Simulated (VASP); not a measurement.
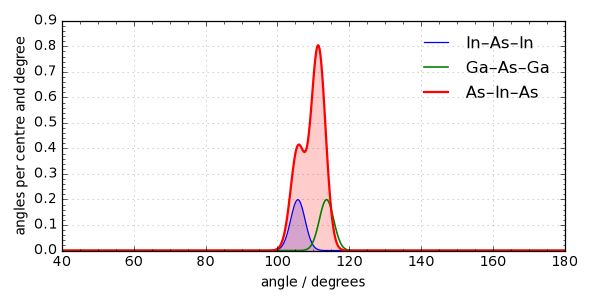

Bond-angle distributions computed from the structure of InGaAs2; each angle is a Gaussian of σ = 2.0°. Bonds counted: As–In up to 3.18 Å, As–Ga up to 2.94 Å. Basis of the simulation: a cell listed in the Materials Project, as set up for an electronic-structure calculation.

### Where do the angles cluster?

In–As–In: 106° (1 per centre)
Ga–As–Ga: 114° (1 per centre)
As–In–As: 106–111° (6 per centre)

### What coordination geometry do the angles point to, counting the bonds named above alone?

In has 4 As neighbours in a tetrahedral arrangement (distorted).

The structure has space group P-4m2 (No. 115); other forms of this composition would give other results.

The PBE single point behind this (4 atoms in its input) took 31 s of wall time on one MPI rank of Intel Xeon 6975P-C (Granite Rapids). Command: `mpirun -np 1 vasp_std > vasp.out`. The host was shared, so the time is rough.
